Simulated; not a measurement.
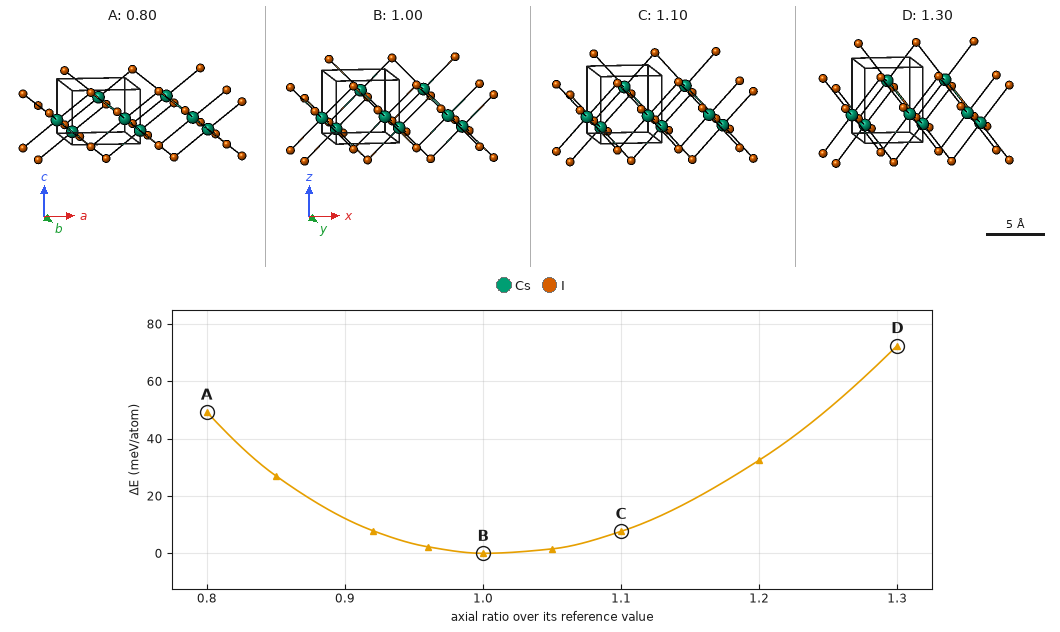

Energy scan for solid CsI (Pmmn), in which the ratio of the cell's length along z to its lengths across, counted as 1 for the reference, is changed at fixed volume (a c/a path), with the atoms kept at their fractional coordinates. x, y and z are the Cartesian axes of the input. The lettered frames are marked on the plot. A ball-and-stick model of the cell of the calculation, repeated 2 × 1 × 1 with one cell outlined, seen along the b axis, with a slight tilt.

Computed with DFT PBE, scalar-relativistic, plane waves, PAW. Set-up: plane-wave cutoff 420 eV; k-point mesh 6 × 4 × 6; occupations gaussian; smearing width 0.05 eV; no spin polarisation. Energies (free energies at the smearing named) are counted from the cell as listed in its source, which wasn't relaxed.

What does the scan show?

Answer. Of the computed points the lowest is at the relative ratio 1.00, 0.0 meV/atom. The end points stand at 49.3 meV/atom (0.80) and 72.5 meV/atom (1.30). The distortion keeps the space group Pmmn. At the relative ratio 1.30 the cell of the drawing goes a 5.525 → 5.063 Å, b 7.833 → 7.177 Å, c 5.491 → 6.541 Å.

Time and hardware: 9 of the runs behind this (PBE single point; inputs of 4 atoms) took 5.8 to 6.4 s of wall time each (median 6.1 s), on one thread (processor not recorded). The program was a development build.
